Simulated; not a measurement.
Ti₃Al

Input

```
crystal:
  lattice:
    - [2.8609400907, 0.0, 0.0]
    - [-1.4304700453, 2.4776467973, 0.0]
    - [0.0, 0.0, 9.0513401041]
  atoms:
    - { symbol: Ti, position: [0.5211129473, 0.2267806155, 0.0] }
    - { symbol: Ti, position: [0.3837589996, 0.7035808164, 0.751522362] }
    - { symbol: Ti, position: [0.3837589996, 0.7035808164, 0.248477638] }
    - { symbol: Al, position: [0.7459716017, 0.391388575, 0.5] }
basis:
  ecutwfc: 520.0
kpoints:
  mp_grid: { grid: [15, 15, 6] }
hamiltonian:
  xc: lda
  pseudopotentials: { kind: paw, paw: { folder: soft_1 } }
scf:
  occupations: { method: gaussian, width: 0.15 }
output:
  forces: true
  stress: true
  eigenvalues: true
  write_density: true
  write_potential: true
  elf: true
  volumetric_format: npy
```

Command:

```sh
dft run input.yaml --threads 2 --pin off --max-ram 4096MiB --backend cpu --events-out ev --progress --plain --runs-dir out
```

Below, planes, directions and counts refer to the conventional cell (a = 2.86 Å, b = 9.05 Å, c = 2.86 Å, α = 90.00°, β = 120.00°, γ = 90.00°).

Space group Pm; a point of a scan over the structure, not its minimum; a structure from a database of computed crystals, not necessarily the ambient phase; not relaxed (largest force 0.4 eV/Å); computed without spin polarisation; PAW files of the earlier set (soft_1).

Theory: DFT LDA, scalar-relativistic, plane waves, PAW.

In a PAW calculation such maps are meaningful between the atoms, not at the nuclei.

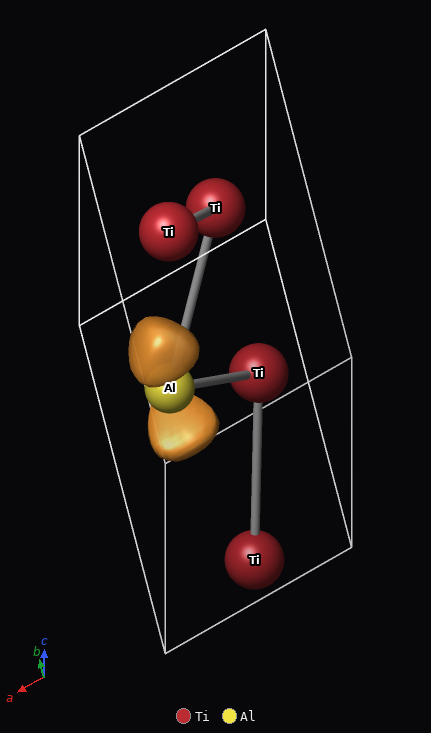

Figure 1. Isosurface of the ELF at 0.75 (orange), seen at an oblique angle. Only the valence region is drawn (cores and ρ < 0.01 e/Å³ removed). Sticks mark near contacts.

### Identify the bonds, lone pairs and shells in this picture.

At this value the surface marks out two pockets between the atoms, centred on no nucleus (multi-centre or interstitial), counted in one cell of 4 atoms. Any copies at cell faces, edges or corners count once. Profiles from the grid: Ti–Ti (2.62 Å): the ELF is about 0.15 at the midpoint (no localised pair shows between them). Ti–Al (2.77 Å): the ELF is about 0.40 at the midpoint.

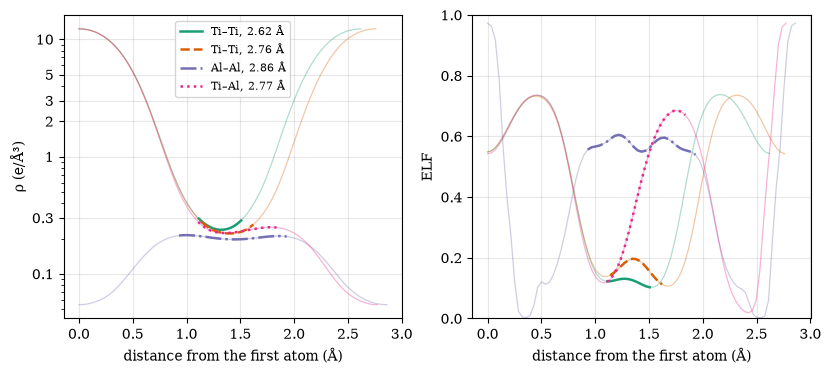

Figure 2. Valence electron density and electron localisation function along straight lines between neighbouring atoms. Thin, pale parts lie inside the atomic spheres.

### What can be read from the curves?

Ti–Ti (2.62 Å): ρ at the midpoint is about 0.24 e/Å³; the ELF is about 0.15 at the midpoint; no shared electron pair shows on this line.
Ti–Ti (2.76 Å): ρ at the midpoint is about 0.22 e/Å³; the ELF is about 0.20 at the midpoint: no shared electron pair shows on this line.
Al–Al (2.86 Å): ρ is about 0.2 e/Å³ halfway; the ELF peaks at about 0.60 between the atoms.
Ti–Al (2.77 Å): the density is about 0.22 e/Å³ at the midpoint; the ELF is about 0.40 at the midpoint.

### Does the calculation give a band gap?

It has no gap at the Fermi level at this level of theory.

Cost: the LDA single point behind this (4 atoms in its input) took 1.8 min of wall time on 2 threads of Arm Neoverse N1, with a peak memory of 0.92 GiB. The host was shared with other jobs. The program was a development build.
